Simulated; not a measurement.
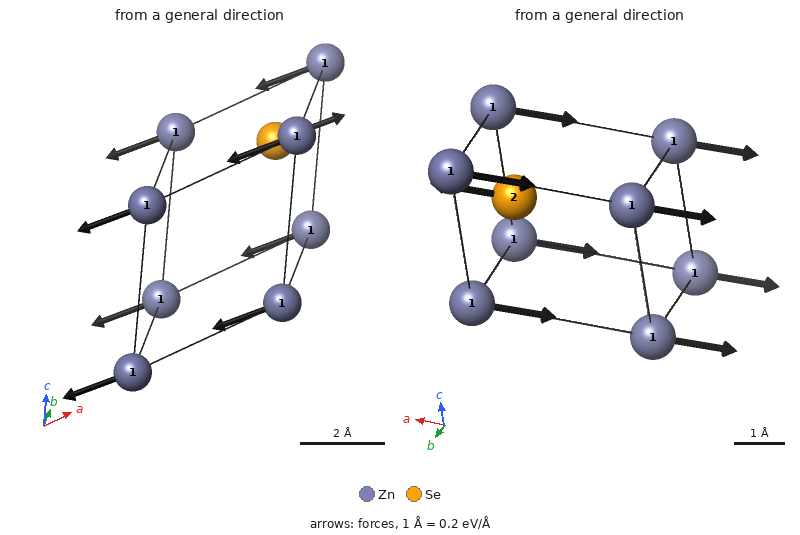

Spheres-only drawing of the structure, looking from two general directions. The parallelepiped is the simulation cell. The arrows are the computed forces on the atoms.

System: ZnSe. Method used: unnamed code, DFT r2SCAN, scalar-relativistic, plane waves, PAW. It ran with an energy cutoff of 500 eV, Brillouin-zone sampling on an 8×8×8 mesh, Gaussian smearing of 0.05 eV, no spin polarisation.

**Do the forces show a relaxed structure?**

No. The atoms still feel forces of up to about 0.28 eV/Å, far above a usual threshold of 0.01 to 0.03 eV/Å.

**Which atom is pushed hardest?**

Zn1 and Se2, about 0.28 eV/Å.

The structure comes from a structure as deposited in the Crystallography Open Database. The cell was then strained or its atoms displaced on purpose. The program was used for an electronic-structure calculation on it.

Timing: the r2SCAN single point behind this (2 atoms in its input) needed 12 s (wall time) on one thread of Intel Xeon 6975P-C (Granite Rapids), with a peak memory of 0.6 GiB. The host was shared with other jobs. The program was a development build.
